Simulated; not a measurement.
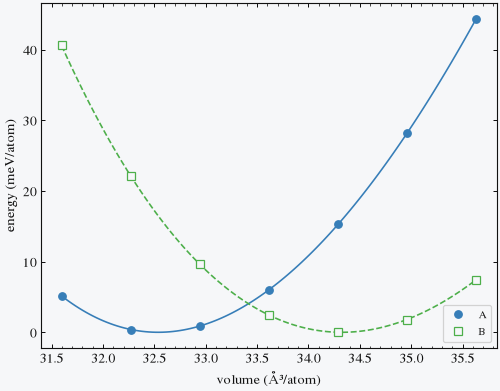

The figure compares two calculations of the energy against volume, each curve from its own zero. The first is for Bi, space group P2/m (No. 10).

The cell holds 2 atoms.

Computed with an electronic-structure code: plane-wave DFT, no spin polarisation; energies at scaled volumes of the given cell, shape and fractions fixed, counted from the fit's minimum, third-order Birch-Murnaghan fit. Level: r2SCAN.

```
       setting        value
        k mesh        8×8×4
   occupations  Fermi–Dirac
smearing width      0.05 eV
    potentials   built-in PAW
   wave cutoff       500 eV
density cutoff      2000 eV
```

In the second, the level changes from r2SCAN to LDA. The second calculation uses wave cutoff 420.0 eV.

Q: Which of A and B is the second calculation, and what did the change do?

A: A. The equilibrium volume falls from 34.32 to 32.54 Å³/atom (−5.2 %) and the bulk modulus rises from 51.3 to 57.4 GPa (+12 %).

For both, limits of the calculation: spin-orbit coupling left out, heavy elements; shape and atomic fractions are frozen while scaling, which makes layered, chain and framework solids too stiff.

V0 and the bulk modulus come from third-order Birch–Murnaghan fits.

Wall time of the runs with 2 atoms in the input: LDA single point (7 runs), 3.8 to 7 s each; r2SCAN single point (7 runs), 8.7 to 10 s each; LDA equation of state, 37 s; r2SCAN equation of state, 66 s. They ran on one thread of Intel Xeon at 2.3 GHz. Each time covers all that its run computed. The hosts were shared, so the times are rough. The program was a development build.
